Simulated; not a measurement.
Start from this file.

```yaml
crystal:
  lattice:
    - [6.13672, 0.00000, 0.00000]
    - [0.00000, 6.13672, 0.00000]
    - [0.00000, 0.00000, 6.13672]
  atoms:
    - { symbol: Sn, position: [0.00000, 0.00000, 0.00000] }
    - { symbol: Sb, position: [0.50000, 0.00000, 0.00000] }
    - { symbol: Sn, position: [0.00000, 0.50000, 0.50000] }
    - { symbol: Sb, position: [0.50000, 0.50000, 0.50000] }
    - { symbol: Sn, position: [0.50000, 0.00000, 0.50000] }
    - { symbol: Sb, position: [0.00000, 0.00000, 0.50000] }
    - { symbol: Sn, position: [0.50000, 0.50000, 0.00000] }
    - { symbol: Sb, position: [0.00000, 0.50000, 0.00000] }
```

> What crystal do these data define?

Formula: SnSb. The lattice is face-centred cubic and the space group Fm-3m (No. 225). Prototype: rock salt (NaCl type). In the cell are 4 Sn, 4 Sb, which makes 4 formula units. Around each Sn lie six Sb in an octahedral arrangement at 3.07 Å. Each Sb atom is coordinated by six Sn in an octahedral arrangement at 3.07 Å. The bonds build a three-dimensional framework.

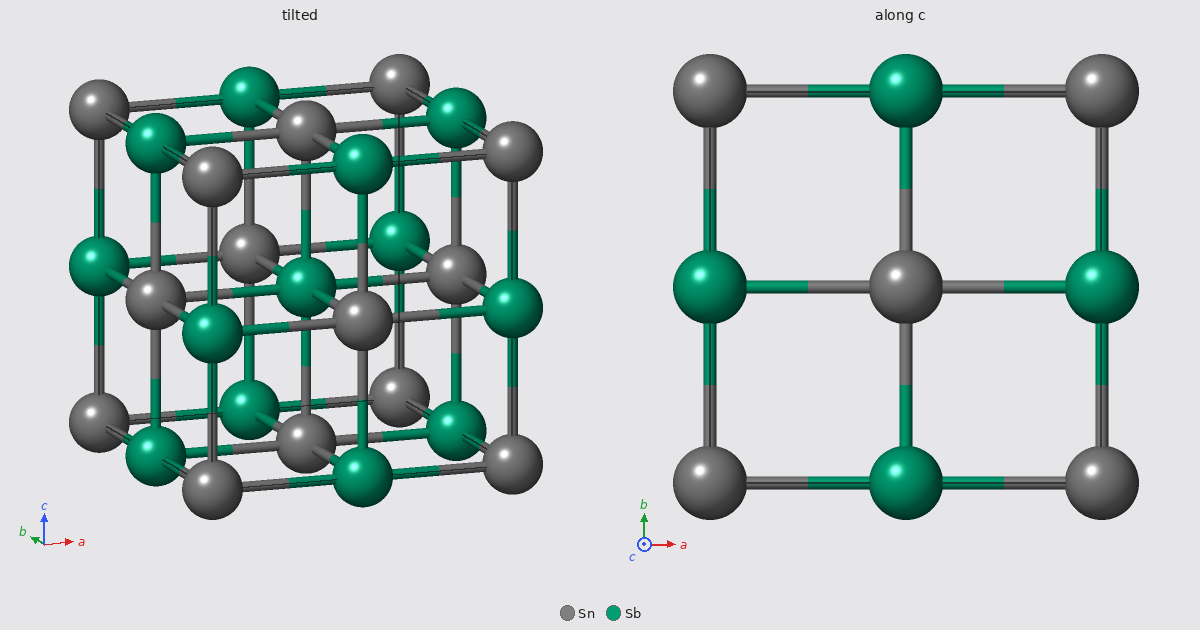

The image is a ball-and-stick drawing of a crystal, viewed slightly off an axis and along the c axis. Atoms at the boundary of the conventional unit cell (the box) are drawn once for each face, edge or corner they touch. Colours: tin grey, antimony teal.

The structure was taken from a structure as deposited in the Crystallography Open Database. The picture shows the end point of a geometry optimisation with the program, DFT, r2SCAN, PAW with the program's default frozen-core files, scalar-relativistic.

The run behind this (2 atoms in its input) took 22 s (wall time) on one thread of Arm Neoverse V1. Command: `dft run input.yaml --threads 1 --pin off --max-ram 2048MiB --backend cpu --events-out ev --progress --plain --runs-dir out`. The host was shared with other jobs. The program was a development build.
